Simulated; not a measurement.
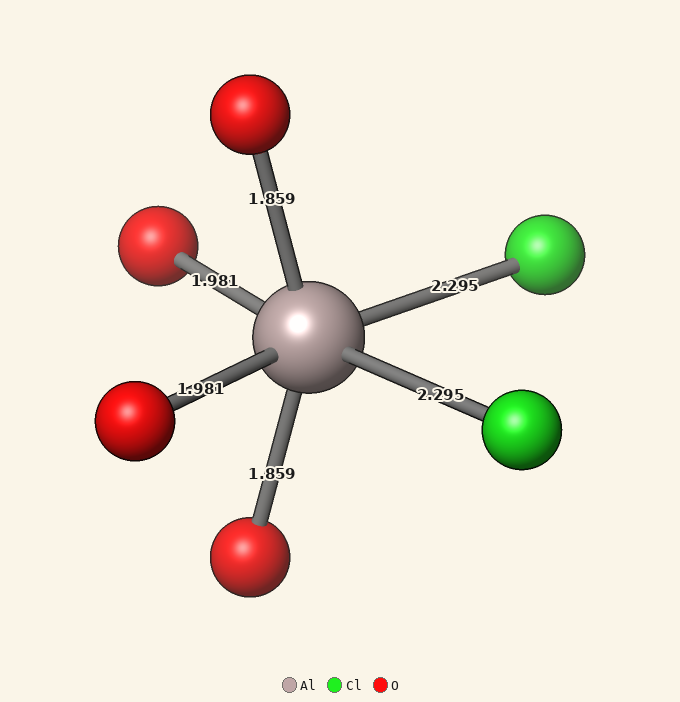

The surroundings of site Al1 (at 0.000, 0.500, 0.104) in AlClO in space group Pmmn, with bond lengths in Å.

Origin of the cell: the end point of a relaxation at fixed volume with DFT r2SCAN, scalar-relativistic, plane waves, PAW.

```yaml
crystal:
  lattice:
    - [3.14266, 0.00000, 0.00000]
    - [0.00000, 3.61435, 0.00000]
    - [0.00000, 0.00000, 7.86795]
  atoms:
    - { symbol: Al, position: [0.00000, 0.50000, 0.10437] }
    - { symbol: Al, position: [0.50000, 0.00000, 0.89563] }
    - { symbol: Cl, position: [0.50000, 0.50000, 0.31692] }
    - { symbol: Cl, position: [0.00000, 0.00000, 0.68308] }
    - { symbol: O, position: [0.50000, 0.50000, 0.95102] }
    - { symbol: O, position: [0.00000, 0.00000, 0.04898] }
```

Bond valence s = exp((R0 − d)/b), R0 fitted to published crystal structures with b = 0.37 Å; R0 in Å: Al3+–Cl 2.030; Al3+–O 1.637.

**Calculate the bond-valence sum of Al1 from the bonds drawn.**

2 × 0.549 + 2 × 0.395 + 2 × 0.489 = 2.86 v.u., against a formal valence of 3: underbonded (bonds long for this ion) by 0.14.

**And over the whole structure?**

```csv
site,"x, y, z",formal valence,bond-valence sum,difference
Al1,"0.000, 0.500, 0.104",+3,2.92,-0.08
Cl1,"0.500, 0.500, 0.317",−1,1.01,0.01
O1,"0.500, 0.500, 0.951",−2,1.91,-0.09
```

These sums include all anions within 5 Å. The global instability index (root mean square of the differences over all atoms) is 0.07 v.u.: little strain.

The r2SCAN fixed-volume relaxation behind this (6 atoms in its input) took 98 s of wall time on one thread of Arm Neoverse V1. Launch command: `dft run input.yaml --threads 1 --pin off --max-ram 2560MiB --backend cpu --events-out ev --progress --plain --runs-dir out`. The host was shared with other jobs. The program was a development build.
